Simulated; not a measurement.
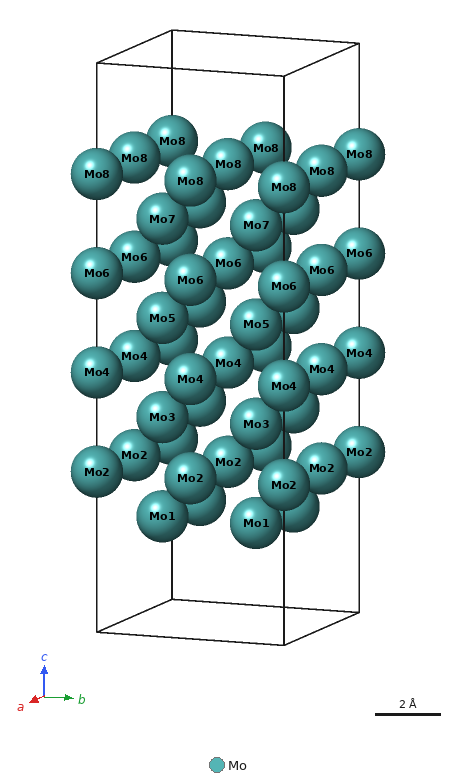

Figure 1. The structure as given in the input (spheres-only view of the 2 × 2 repeat of the cell, with the vacuum cut short, seen slightly off an axis; atoms are numbered from 1 in the order of the input).

## Single-point calculation of Mo

- system: Mo (slab, 8 atoms in the cell)
- method: DFT, PBEsol, plane waves, PAW, spin-polarised

The structure derives from an entry of the Crystallography Open Database. Some settings of this run were made unusual or wrong on purpose. Figures and captions count atoms from 1; the log counts them from 0 in places.

**Input**
```yaml
crystal:
  lattice:
    - [3.1293068541, 0.0, 0.0]
    - [0.0, 3.1293068541, 0.0]
    - [0.0, 0.0, 25.9525739894]
  atoms:
    - { symbol: Mo, position: [0.5, 0.5, 0.2889886762] }
    - { symbol: Mo, position: [0.0, 0.0, 0.3492776258] }
    - { symbol: Mo, position: [0.5, 0.5, 0.4095665755] }
    - { symbol: Mo, position: [0.0, 0.0, 0.4698555252] }
    - { symbol: Mo, position: [0.5, 0.5, 0.5301444748] }
    - { symbol: Mo, position: [0.0, 0.0, 0.5904334245] }
    - { symbol: Mo, position: [0.5, 0.5, 0.6507223742] }
    - { symbol: Mo, position: [0.0, 0.0, 0.7110113238] }
basis:
  ecutwfc: 420
kpoints:
  mp_grid: { grid: [11, 11, 1] }
hamiltonian:
  xc: pbesol
scf:
  occupations: { method: gaussian, width: 0.1 }
  max_iter: 60
output:
  forces: true
  eigenvalues: true
  stress: true
efield:
  axis: 3
  dipole_correction: true
  ramp_width: 0.04
magnetization:
  spin_polarized: true
  initial_magnetization: 1
```

Run as:
```bash
dft run input.yaml --threads 1 --pin off --max-ram 2560MiB --backend cpu --events-out ev --progress --plain --runs-dir out
```

**What the program printed**
```
Engine: dft, x86_64-unknown-linux-gnu
Pseudopotentials: kind: paw
Pseudopotential: Mo, paw, valence charge 14, recommended cutoff 420 eV (normal), Mo.paw
Functional definition: PBEsol
  exchange = pbesol_x
  correlation = pbesol_c
Crystal: 8 atoms, lattice volume = 254.142 Å³
Basis set: ecut = 420 eV, 5007 PW (Γ), exchange–correlation on 48×48×360 points (8 copies of the dense FFT grid, shifted against one another)
Bands: 68, of which v1, the nominal top of the filled ones, is band 56 counted from 1 (55 counted from 0)
Symmetry: 8 space group operations
k-points: 21 of 121
Non-local potential: Mo, projectors of the file, l = 0: 3, l = 1: 2, l = 2: 2, l = 3: 1
PAW form: soft (Blöchl's): semilocal exchange-correlation on the pseudo side does not see the compensation charge
PAW frozen core: Mo, regenerated for the run's functional, and the local potential with it (the file was generated under x = pbe(κ = 0.804, μ = 0.2195149727645171), c = pbe(β = 0.06672455060314922))
PAW one-centre angular grid: Mo, 590 points (default); XC on 64 Gauss nodes
Initial density: superposition of atomic densities (neutral atoms: chi_scale 0, normalization atom)
Starting moments: Σ|m| = 1 μB on 8 of 8 sites
Initial wavefunctions: pseudopotential atomic-orbital guess
Functional: x = pbesol(κ = 0.804, μ = 0.12345679012345678), c = pbesol(β = 0.046)
SCF iter   1: F=—  HF=-39184.458349 eV  |F-HF|=—  |Δ(HF+E_count)|=         —  Δρ=3.84e-2 (↑3.82e-2 ↓3.84e-2)  dr2=4.45e1  dr2_m=1.44e-2  M=1.000 μB ∫|m|=1.000 μB  β_m=1.00  ethr=3.10e-3  p=0.000 e·Å  D=3.17e-13 V/Å  ΔV_dip=-0.00 eV  dr2_dipole=1.01e-7  V_vac-E_F(+/−)=6.63/6.63 eV  ⟨swp⟩=8.8  Hψ=13788  notcnv=0
Mixer restart at iter 1: flushing history
efield: sawtooth ramp at fractional position 0.9800 (placed from the atoms, in the widest stretch of the axis that holds none; the zero of the levels goes with the place), width 0.0400; the density the first Hamiltonian is built on has a dipole p = 0.000 e·Å; the dipole correction subtracts the counter field D = 3.17e-13 V/Å, which shifts the + side's vacuum level by -0.00 eV against the − side's; the planar-averaged density in the ramp window peaks in size at 2.2e-6 e/Å³
preconditioner: auto → LDOS  [metal: Δε(μ)=0.005 eV  Ē_g=4.584 eV  σ=0.100 eV  W_gap=0.03  n_scr=62 (ndim 8)  ℏωp=16.1 eV  f_vac=0.442  D(μ)=6.78/eV (n_scr^D=46)]
spin=Collinear: LDOS preconditioning applied to the charge; magnetization (m = ρ↑ − ρ↓) channel mixes plain (no charge-response kernel on spin).
SCF iter   2: F=—  HF=-39177.631158 eV  |F-HF|=—  |Δ(HF+E_count)|=         —  Δρ=2.31e-2 (↑2.31e-2 ↓2.17e-2)  dr2=1.41e1  dr2_m=8.67e-3  M=0.451 μB ∫|m|=0.546 μB  β_m=0.30  ethr=3.10e-3  p=-0.000 e·Å  D=-3.39e-5 V/Å  ΔV_dip=0.00 eV  dr2_dipole=9.26e-9  V_vac-E_F(+/−)=5.65/5.65 eV  ⟨swp⟩=3.8  Hψ=6803  notcnv=0  defer=162
Mixer restart at iter 2: flushing history
density mixer auto → msr1: a metal under ldos (density of states about μ 1.76 of a free-electron gas's, 62 screened modes)
SCF iter   3: F=—  HF=-39175.842998 eV  |F-HF|=—  |Δ(HF+E_count)|=    1.79e0  Δρ=1.49e-2 (↑1.49e-2 ↓1.40e-2)  dr2=5.55e0  dr2_m=5.30e-3  M=0.401 μB ∫|m|=0.501 μB  β_m=0.52  ethr=3.10e-3  p=-0.000 e·Å  D=-2.09e-5 V/Å  ΔV_dip=0.00 eV  dr2_dipole=1.88e-8  V_vac-E_F(+/−)=5.11/5.11 eV  ⟨swp⟩=2.3  Hψ=3966  notcnv=0  defer=162
SCF iter   4: F=—  HF=-39175.040346 eV  |F-HF|=—  |Δ(HF+E_count)|=   8.03e-1  Δρ=3.23e-3 (↑3.23e-3 ↓3.19e-3)  dr2=4.84e-2  dr2_m=1.93e-3  M=0.251 μB ∫|m|=0.360 μB  β_m=0.62  ethr=3.10e-3  p=0.000 e·Å  D=5.52e-6 V/Å  ΔV_dip=-0.00 eV  dr2_dipole=2.85e-8  V_vac-E_F(+/−)=4.11/4.11 eV  ⟨swp⟩=2.5  Hψ=4551  notcnv=0  defer=154
SCF iter   5: F=—  HF=-39175.053568 eV  |F-HF|=—  |Δ(HF+E_count)|=   1.32e-2  Δρ=1.01e-3 (↑1.01e-3 ↓9.58e-4)  dr2=4.03e-3  dr2_m=8.65e-4  M=0.187 μB ∫|m|=0.280 μB  β_m=0.72  ethr=4.32e-5  p=0.000 e·Å  D=1.61e-6 V/Å  ΔV_dip=-0.00 eV  dr2_dipole=2.04e-10  V_vac-E_F(+/−)=4.05/4.05 eV  ⟨swp⟩=2.6  Hψ=4471  notcnv=0  defer=146
SCF iter   6: F=—  HF=-39175.056354 eV  |F-HF|=—  |Δ(HF+E_count)|=   2.79e-3  Δρ=4.78e-4 (↑4.15e-4 ↓4.78e-4)  dr2=3.47e-4  dr2_m=3.92e-4  M=0.135 μB ∫|m|=0.207 μB  β_m=0.86  ethr=3.59e-6  p=-0.000 e·Å  D=-2.67e-6 V/Å  ΔV_dip=0.00 eV  dr2_dipole=3.05e-9  V_vac-E_F(+/−)=4.02/4.02 eV  ⟨swp⟩=2.9  Hψ=5303  notcnv=0  defer=145
SCF iter   7: F=—  HF=-39175.056716 eV  |F-HF|=—  |Δ(HF+E_count)|=   3.62e-4  Δρ=3.00e-4 (↑3.00e-4 ↓2.67e-4)  dr2=1.27e-4  dr2_m=1.66e-4  M=0.097 μB ∫|m|=0.149 μB  β_m=0.93  ethr=3.10e-7  p=-0.000 e·Å  D=-9.59e-7 V/Å  ΔV_dip=0.00 eV  dr2_dipole=1.61e-9  V_vac-E_F(+/−)=4.02/4.02 eV  ⟨swp⟩=2.9  Hψ=5387  notcnv=0  defer=145
SCF iter   8: F=—  HF=-39175.056825 eV  |F-HF|=—  |Δ(HF+E_count)|=   1.09e-4  Δρ=1.68e-4 (↑1.43e-4 ↓1.68e-4)  dr2=4.82e-5  dr2_m=4.64e-5  M=0.056 μB ∫|m|=0.086 μB  β_m=0.96  ethr=1.13e-7  p=0.000 e·Å  D=6.28e-7 V/Å  ΔV_dip=-0.00 eV  dr2_dipole=3.70e-9  V_vac-E_F(+/−)=4.02/4.02 eV  ⟨swp⟩=3.0  Hψ=5736  notcnv=0  defer=145
SCF iter   9: F=—  HF=-39175.056892 eV  |F-HF|=—  |Δ(HF+E_count)|=   6.67e-5  Δρ=7.57e-5 (↑7.57e-5 ↓5.48e-5)  dr2=4.75e-5  dr2_m=4.87e-6  M=0.021 μB ∫|m|=0.033 μB  β_m=0.90  ethr=4.30e-8  p=-0.000 e·Å  D=-2.01e-8 V/Å  ΔV_dip=0.00 eV  dr2_dipole=3.05e-9  V_vac-E_F(+/−)=4.02/4.02 eV  ⟨swp⟩=3.1  Hψ=5968  notcnv=0  defer=145
SCF iter  10: F=—  HF=-39175.056903 eV  |F-HF|=—  |Δ(HF+E_count)|=   1.07e-5  Δρ=2.64e-5 (↑2.21e-5 ↓2.64e-5)  dr2=8.63e-6  dr2_m=7.88e-7  M=0.010 μB ∫|m|=0.015 μB  β_m=0.90  ethr=4.24e-8  p=0.000 e·Å  D=4.54e-7 V/Å  ΔV_dip=-0.00 eV  dr2_dipole=2.02e-10  V_vac-E_F(+/−)=4.02/4.02 eV  ⟨swp⟩=2.8  Hψ=5072  notcnv=0  defer=145
SCF iter  11: F=—  HF=-39175.056908 eV  |F-HF|=—  |Δ(HF+E_count)|=   5.75e-6  Δρ=1.06e-5 (↑9.83e-6 ↓1.06e-5)  dr2=1.19e-6  dr2_m=1.05e-7  M=0.004 μB ∫|m|=0.006 μB  β_m=0.83  ethr=7.70e-9  p=0.000 e·Å  D=1.80e-7 V/Å  ΔV_dip=-0.00 eV  dr2_dipole=3.31e-12  V_vac-E_F(+/−)=4.02/4.02 eV  ⟨swp⟩=3.5  Hψ=5669  notcnv=0  defer=145
SCF iter  12: F=—  HF=-39175.056909 eV  |F-HF|=—  |Δ(HF+E_count)|=   6.14e-7  Δρ=4.74e-6 (↑4.74e-6 ↓4.55e-6)  dr2=9.78e-8  dr2_m=3.20e-8  M=0.002 μB ∫|m|=0.003 μB  β_m=0.85  ethr=1.07e-9  p=0.000 e·Å  D=1.02e-7 V/Å  ΔV_dip=-0.00 eV  dr2_dipole=5.53e-14  V_vac-E_F(+/−)=4.02/4.02 eV  ⟨swp⟩=2.7  Hψ=5072  notcnv=0  defer=145
SCF iter  13: F=—  HF=-39175.056909 eV  |F-HF|=—  |Δ(HF+E_count)|=   3.01e-7  Δρ=2.19e-6 (↑2.19e-6 ↓2.12e-6)  dr2=1.59e-8  dr2_m=8.82e-9  M=0.001 μB ∫|m|=0.002 μB  β_m=0.88  ethr=8.73e-11  p=0.000 e·Å  D=4.40e-8 V/Å  ΔV_dip=-0.00 eV  dr2_dipole=1.68e-13  V_vac-E_F(+/−)=4.02/4.02 eV  ⟨swp⟩=3.3  Hψ=5802  notcnv=0  defer=145
SCF iter  14: F=—  HF=-39175.056909 eV  |F-HF|=—  |Δ(HF+E_count)|=   5.79e-8  Δρ=1.08e-6 (↑1.08e-6 ↓1.06e-6)  dr2=2.17e-9  dr2_m=2.29e-9  M=0.001 μB ∫|m|=0.001 μB  β_m=0.94  ethr=1.42e-11  p=0.000 e·Å  D=1.53e-8 V/Å  ΔV_dip=-0.00 eV  dr2_dipole=2.02e-13  V_vac-E_F(+/−)=4.02/4.02 eV  ⟨swp⟩=3.3  Hψ=5998  notcnv=0  defer=145
SCF iter  15: F=—  HF=-39175.056909 eV  |F-HF|=—  |Δ(HF+E_count)|=   1.74e-8  Δρ=3.66e-7 (↑3.66e-7 ↓3.44e-7)  dr2=1.29e-9  dr2_m=1.77e-10  M=0.000 μB ∫|m|=0.000 μB  β_m=0.86  ethr=1.94e-12  p=0.000 e·Å  D=5.53e-9 V/Å  ΔV_dip=-0.00 eV  dr2_dipole=2.79e-13  V_vac-E_F(+/−)=4.02/4.02 eV  ⟨swp⟩=4.2  Hψ=6927  notcnv=0  defer=145
SCF iter  16: F=-39175.056909 eV  HF=-39175.056909 eV  |F-HF|=8.00e-11  |Δ(HF+E_count)|=  7.79e-10  Δρ=1.88e-7 (↑1.88e-7 ↓1.63e-7)  dr2=3.36e-10  dr2_m=2.62e-11  M=0.000 μB ∫|m|=0.000 μB  ethr=1.16e-12  p=-0.000 e·Å  D=-2.28e-9 V/Å  ΔV_dip=0.00 eV  dr2_dipole=8.87e-16  V_vac-E_F(+/−)=4.02/4.02 eV  ⟨swp⟩=11.0  Hψ=12959  notcnv=0
SCF 1 converged in 16 iterations: F = -39175.056909 eV  dr2 = 3.36e-10
  greatest PAW one-centre occupation: 0.999 electrons in one spin orbital (limit 2), on the Mo atom at site 0 (counted from 0), in its partial waves of l = 0
```

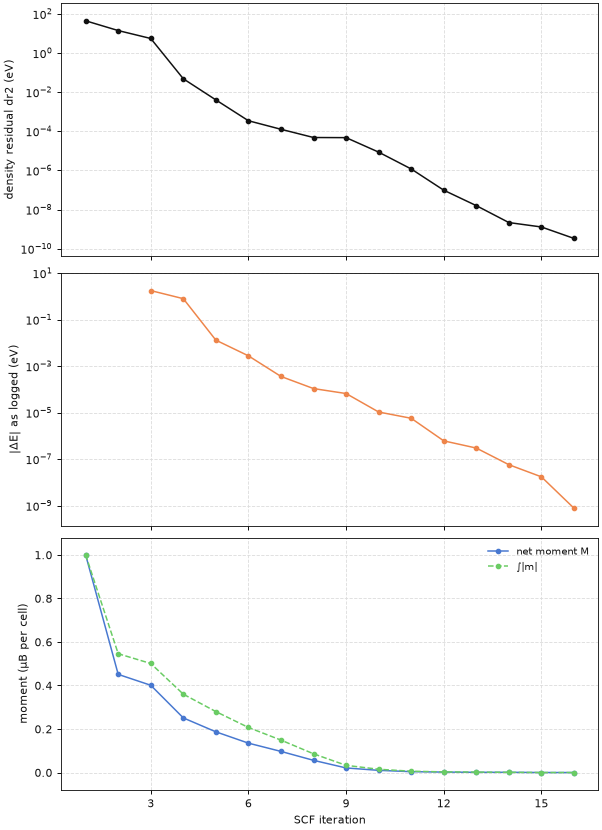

Figure 2. Convergence of the self-consistent field: density residual dr2, size of the energy change and magnetic moment against the SCF iteration. The residual falls at every step. The net moment goes from 1.0 to 0.0 μB per cell, and ∫|m| falls to zero.

```
WARN: the starting moments were not kept: the SCF closed with an absolute magnetisation of 1.1e-4 μB, where they sum to 1 μB in size (8 sites). That is at most 0.1 of that sum. Measured as dr2_m measures the in/out step, that magnetisation stands 9.6e-10 eV from none, at or under the dr2_threshold of 1.0e-7 eV: it is no larger than a step whose dr2_m would equal this threshold. The system may hold no moment; this SCF shows only that its start led to no more than that. To try another start: raise the starting moments (crystal.atoms[].spin, magnetization.per_species, magnetization.initial_magnetization, or on a non-collinear deck that types none of these the spinor_matrix: blocks that start its atoms; where the total moment is fixed, keep their sum and leave initial_magnetization as it is; typed ones take the place of any that the run laid by itself, positive ones on a crystal's lanthanoids without a Hubbard term where scf.initial_density.shell_occupations: [] is typed) or, if the notice of its spin-set hold's release reads "site moments contracting" or "site moments show no strong build", lengthen the hold (scf.mixing.spin_hold: { on: { confirm: 4 } }). Each may lead to a state that holds a moment. A second SCF, from the converged charge density, with the starting moments and any scf.initial_density.shell_occupations laid on it anew, would have followed, and was not run: the deck does not ask for one (magnetization.retry_lost_moments is false, the default). To let it run, set magnetization.retry_lost_moments: true and run the deck again, where that key's refused combinations let it; where memory then withholds it, that run's warning says so.
SCF converged after 16 iterations
Magnetization: 0.0001 μB (56.0000 up, 56.0000 down)
Absolute magnetization: 0.0001 μB (∫|ρ↑−ρ↓|, with the PAW one-centre terms)
Spin contamination: 0.0000 ħ² per cell (⟨S²⟩ above its minimum at these occupations)
Per-site moments (μB) at R_I (Å): [(4.069523438479093e-5, 1.1178994327218084), (-7.36095282837415e-6, 1.1178994327218084), (1.6623812661547902e-6, 1.117899433339887), (-1.8457019777320972e-6, 1.1178994327218088), (-2.767269929634567e-7, 1.1178994327218088), (-6.63778000085402e-7, 1.117899433339887), (-3.255941341579708e-6, 1.1178994327218084), (2.0555951096107665e-5, 1.1178994327218084)]
Free energy (F): -39175.056909 eV
Harris-Foulkes:  -39175.056909 eV  (|F-HF|=8.00e-11)
Internal energy: -39175.015616 eV  (E = F + TS)
E sigma→0 (E₀):  -39175.036263 eV
Entropy (-TS):   -0.041293 eV (-5.162 meV/atom)
Fermi energy:    8.295755 eV
Dipole field:    D = 0.000000 V/Å  (p = 0.000000 e·Å, saw-weighted, corrected)
Work function:   Φ+ = 4.0196 eV   Φ− = 4.0196 eV
Levels:          The Fermi level and band energies are counted from a zero that moves with the ramp; work functions are not
--- Per-component energies (eV) ---
  E_band       = -1844.514466
  E_kinetic    = 3521.285595
  E_local      = -141235.570505  (includes V_loc(G=0)·N_el)
  E_nonlocal   = 1161.062213
  E_hartree    = 68845.601943
  E_xc         = -1453.457735
  E_vxc        = -1820.084634  (∫ρ·V_xc dr)
  E_paw        = -25151.369060  (= ΣΔE_a)
  E_vpaw       = -1162.407361  (= ΣTr[D̂ρ^β])
  E_aug_tail   = 0.000321  (compensation charges beyond the density's cutoff)
  E_efield     = 0.000000  (sawtooth field / dipole correction)
  E_vefield    = 0.000000  (∫n·V_field dr)
  E_ewald      = 55135.757217
  E_core_change = 1.674395  (= ΣΔE_core)
  E_smearing   = -0.041293  (= −TS)
  E_closure    = 0.000000  (closes the sum)
  Σ components = -39175.056909   (vs F -39175.056909, Δ=0.00e0)
--- Forces (eV/Å), atoms counted from 1 ---
  atom   1  Mo     0.00000000     0.00000000     1.68754515
  atom   2  Mo    -0.00000000     0.00000000    -1.56564277
  atom   3  Mo    -0.00000000    -0.00000000    -0.00264563
  atom   4  Mo    -0.00000000    -0.00000000    -0.20767115
  atom   5  Mo     0.00000000     0.00000000     0.20767124
  atom   6  Mo     0.00000000     0.00000000     0.00264527
  atom   7  Mo     0.00000000    -0.00000000     1.56564300
  atom   8  Mo    -0.00000000    -0.00000000    -1.68754490
  max |Σ_I F_I| component: 2.13e-7 eV/Å
--- Stress (GPa, compression-positive) ---
       -5.030320      -0.000000       0.000000
       -0.000000      -5.030320      -0.000000
        0.000000      -0.000000      -3.717682
  P = ⅓ Tr σ = -4.5928 GPa (-45.928 kbar)
--- Band table (eV; the first three rows and the last of 42) ---
  k-point 0 ↑: bands = ["-52.8246", "-52.7500", "-52.6239", "-52.5187", "-52.4529", "-52.3878", "-52.2267", "-52.2264", "-27.1143", "-27.0730", "-27.0630", "-27.0630", "-26.9427", "-26.9301", "-26.9301", "-26.8048", "-26.7263", "-26.7263", "-26.6497", "-26.5329", "-26.5329", "-26.4097", "-26.3586", "-26.3586", "-26.1939", "-26.1818", "-26.1818", "-26.0975", "-26.0256", "-26.0256", "-26.0131", "-26.0131", "1.3371", "2.1843", "2.9238", "3.0286", "3.2932", "3.4618", "3.7768", "4.2672", "4.2974", "4.6790", "4.8997", "5.3242", "6.4979", "6.9496", "6.9496", "7.0475", "7.0475", "7.1128", "7.3475", "7.3475", "7.5722", "7.7679", "7.8345", "7.8345", "8.2393", "8.2531", "8.2785", "8.5619", "8.5619", "8.9268", "9.1190", "9.5948", "9.5948", "9.7437", "10.0523", "10.2118"]
  k-point 1 ↑: bands = ["-52.8140", "-52.7418", "-52.6188", "-52.5162", "-52.4541", "-52.3938", "-52.2294", "-52.2291", "-27.1498", "-27.1463", "-27.0452", "-27.0429", "-27.0231", "-26.9139", "-26.8585", "-26.8585", "-26.7155", "-26.7136", "-26.6509", "-26.5284", "-26.5194", "-26.4589", "-26.3618", "-26.2935", "-26.2586", "-26.1933", "-26.1340", "-26.1035", "-26.0394", "-26.0366", "-26.0264", "-26.0194", "1.5159", "2.3313", "3.0525", "3.1582", "3.3779", "3.5729", "3.8977", "4.2321", "4.4144", "4.7877", "4.8721", "5.4125", "6.3634", "6.6788", "6.6942", "6.8667", "6.9111", "7.0874", "7.0895", "7.6248", "7.6462", "7.7319", "7.7558", "8.0495", "8.1556", "8.3074", "8.4375", "8.5801", "8.7923", "9.1246", "9.2141", "9.4524", "9.5221", "9.7709", "10.1108", "10.3434"]
  k-point 2 ↑: bands = ["-52.7836", "-52.7184", "-52.6047", "-52.5098", "-52.4584", "-52.4120", "-52.2368", "-52.2367", "-27.2537", "-27.2471", "-27.1159", "-27.0840", "-26.9845", "-26.8833", "-26.8759", "-26.8670", "-26.6916", "-26.6881", "-26.6847", "-26.5162", "-26.4976", "-26.4863", "-26.3728", "-26.2896", "-26.2450", "-26.2296", "-26.1287", "-26.1281", "-26.0674", "-26.0625", "-26.0388", "-26.0337", "2.0203", "2.7173", "3.3409", "3.5189", "3.5969", "3.7658", "4.0314", "4.3193", "4.5641", "4.6717", "5.2460", "5.9685", "6.1586", "6.1682", "6.5674", "6.6514", "6.7443", "6.7942", "6.8496", "7.4671", "7.5432", "7.5968", "7.6099", "8.3838", "8.4401", "8.4455", "8.6561", "8.7831", "9.1191", "9.3378", "9.3441", "9.4236", "9.4633", "9.4732", "9.9188", "10.2504"]
  k-point 20 ↓: bands = ["-52.5832", "-52.5816", "-52.5435", "-52.5401", "-52.4626", "-52.4625", "-52.2431", "-52.2431", "-27.5098", "-27.4946", "-27.3347", "-27.3333", "-27.1072", "-27.0714", "-26.9312", "-26.8081", "-26.8078", "-26.7236", "-26.7090", "-26.6584", "-26.5704", "-26.5526", "-26.5397", "-26.4734", "-26.4410", "-26.4383", "-26.2970", "-26.2780", "-26.1190", "-26.1169", "-26.0850", "-26.0710", "3.2458", "3.2757", "4.0604", "4.0690", "4.8041", "4.8962", "4.9610", "5.0096", "5.0346", "5.2382", "5.2688", "5.3139", "5.6584", "5.8009", "6.0431", "6.0994", "6.4654", "6.4880", "7.3728", "7.4125", "8.4990", "8.5716", "9.8787", "9.8948", "10.0993", "10.1121", "10.1371", "10.1721", "10.4048", "10.4429", "10.5449", "10.7214", "10.7735", "10.7747", "10.7771", "10.8282"]
```

**Outcome**

```csv
quantity,value
outcome,converged
electrons treated,112
free energy,−39175.0569 eV
Fermi energy,8.296 eV
gap on the k-point mesh,none (metallic)
net moment of the cell,0.00 μB
integrated absolute moment,0.00 μB
largest force (length of the vector),1.688 eV/Å
hardware,"1 thread of Intel Xeon @ 2.50GHz (Skylake/Cascade Lake), 32 GiB of memory available, shared host"
wall time,1.9 min
peak memory,0.85 GiB
```

**Remarks**

This input holds a deliberate fault: a spin that needn't suit the system (`magnetization`). It hardly changed the energy here: the run converged to that of the sound run within 1 meV per atom. The program warns: starting moments were lost or changed.
